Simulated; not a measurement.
The calculation's input:

```
crystal:
  lattice:
    - [0.0, 0.0, -5.2431684262]
    - [6.4367416346, 1.0e-10, 0.0]
    - [-3.2183708173, -5.5743817732, 0.0]
  atoms:
    - { symbol: Ga, position: [0.5008651352, 0.1666666667, 0.3333333333] }
    - { symbol: Ga, position: [0.5008651352, 0.6666666667, 0.3333333333] }
    - { symbol: Ga, position: [0.5008651352, 0.1666666667, 0.8333333333] }
    - { symbol: Ga, position: [0.5008651352, 0.6666666667, 0.8333333333] }
    - { symbol: Ga, position: [0.0008651352, 0.8333333333, 0.1666666667] }
    - { symbol: Ga, position: [0.0008651352, 0.3333333333, 0.1666666667] }
    - { symbol: Ga, position: [0.0008651352, 0.8333333333, 0.6666666667] }
    - { symbol: Ga, position: [0.0008651352, 0.3333333333, 0.6666666667] }
    - { symbol: "N", position: [0.1241348648, 0.1666666667, 0.3333333333] }
    - { symbol: "N", position: [0.1241348648, 0.6666666667, 0.3333333333] }
    - { symbol: "N", position: [0.1241348648, 0.1666666667, 0.8333333333] }
    - { symbol: "N", position: [0.1241348648, 0.6666666667, 0.8333333333] }
    - { symbol: "N", position: [0.6241348648, 0.8333333333, 0.1666666667] }
    - { symbol: "N", position: [0.6241348648, 0.3333333333, 0.1666666667] }
    - { symbol: "N", position: [0.6241348648, 0.8333333333, 0.6666666667] }
    - { symbol: "N", position: [0.6241348648, 0.3333333333, 0.6666666667] }
basis:
  ecutwfc: 420
  xc_grid: 2
kpoints:
  mp_grid: { grid: [3, 3, 3], shift: [0.0, 0.0, 0.0] }
hamiltonian:
  xc: pbe
scf:
  occupations: { method: gaussian, width: 0.01 }
output:
  forces: true
  stress: true
  eigenvalues: true
  write_density: true
  write_potential: true
  elf: true
  volumetric_format: npy
```

Run with:

```sh
dft run input.yaml --threads 4 --pin off --max-ram 10240MiB --backend cpu --events-out ev --progress --plain --runs-dir out
```

Space group P6₃mc; a cell that goes back to a database of computed crystals (as listed there, or changed since), not necessarily the ambient phase.

Theory: DFT PBE, scalar-relativistic, plane waves, PAW.

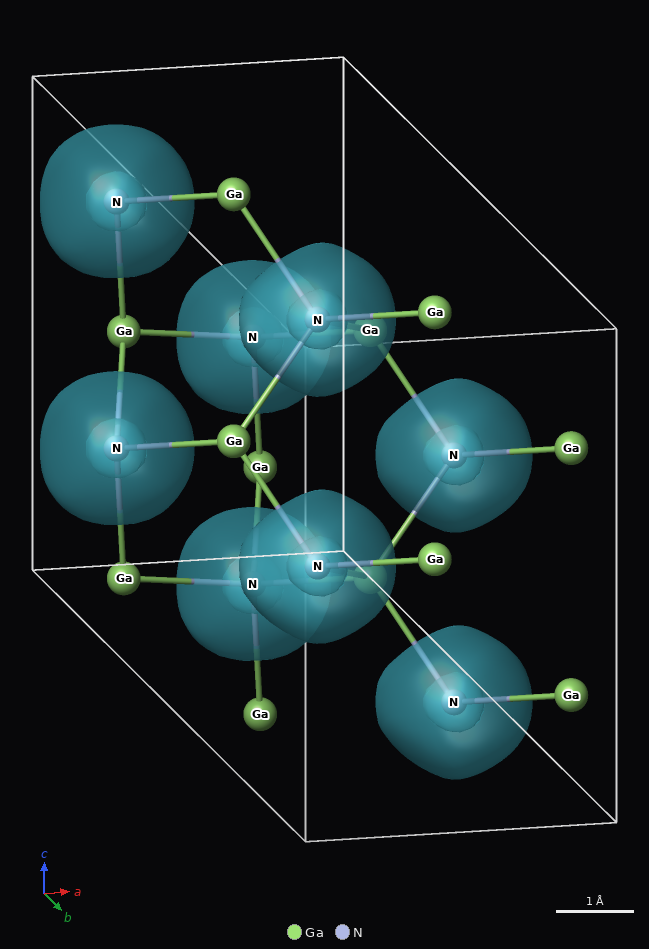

GaN. Isosurface of the electron localisation function at 0.6 (cyan), seen at an oblique angle. Only the valence region is drawn (cores and ρ < 0.01 e/Å³ removed). Sticks mark near contacts.

**Where are the electrons localised?**

The ELF exceeds this value in eight regions wrapped around N (the valence shell of each), counted in one cell of 16 atoms. Regions shared between cells count once. Along the contacts the grid gives the following. Ga–N (1.97 Å): the ELF peaks at about 0.85 in the valence shell of N, 0.7 Å from its nucleus, and is about 0.45 at the midpoint.

A run of the PBE single point behind this (16 atoms in its input) took 3.4 s on 4 threads of Arm Neoverse V2, with a peak memory of 0.61 GiB. The host was shared, so the time is rough. The program was a development build.
